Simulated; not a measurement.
System: Ti₃Al, space group P-6m2 (No. 187).

Structure:
```xyz
4
Lattice="2.8958 0.0000 0.0000 -1.4479 2.5078 0.0000 0.0000 0.0000 9.1394" Properties=species:S:1:pos:R:3 pbc="T T T"
Ti    1.4479    0.8359    0.0000
Ti    0.0000    1.6719    6.8653
Ti    0.0000    1.6719    2.2741
Al    1.4479    0.8359    4.5697
```

Method: deformation of a crystal at fixed volume, lengths along the axis scaled against those across it, fractional coordinates fixed, by plane-wave density functional theory with PAW datasets, free energies less that of the undisturbed cell, pressure positive in compression; scalar-relativistic. Level: PBEsol, no spin polarisation.

wave cutoff 420 eV; k mesh 24×24×6; occupations Gaussian; smearing width 0.15 eV; k shift (0, 0, 0) (mesh steps); start relaxed; path axial; axis direction (0, 0, 1) (Cartesian unit vector).

Predict the energy change and pressure against relative axial ratio. The relative axial ratio takes the values 0.80, 0.85, 0.92, 0.96, 1.00, 1.05, 1.10, 1.20, 1.30.

The energy change is 232 meV/atom at relative axial ratio 0.80 and 274 meV/atom at 1.30; the lowest computed point is at relative axial ratio 1.00 (0 meV/atom), in a single well. The pressure goes from 3.281 GPa at relative axial ratio 0.80 to 1.213 GPa at 1.30, not monotonically, with a low of −0.292 GPa at 1.10, and changes sign near 1.00 and 1.21.

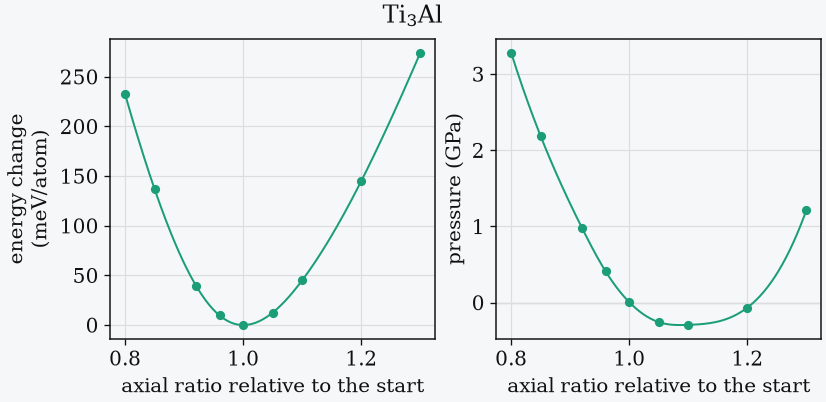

Caveats: the atomic fractions, and in a volume scan the shape, are frozen while scaling, which makes layered, chain and framework solids too stiff.

Timing: 9 of the runs behind this (PBEsol single point; inputs of 4 atoms) needed 18 to 25 s of wall time each (median 20 s), on one thread of Intel Xeon Platinum 8488C (Sapphire Rapids). Launch command: `dft run input.yaml --threads 1 --pin off --max-ram 2560MiB --backend cpu --events-out ev --progress --plain --runs-dir out`. The hosts were shared, so the times are rough. The program was a development build.
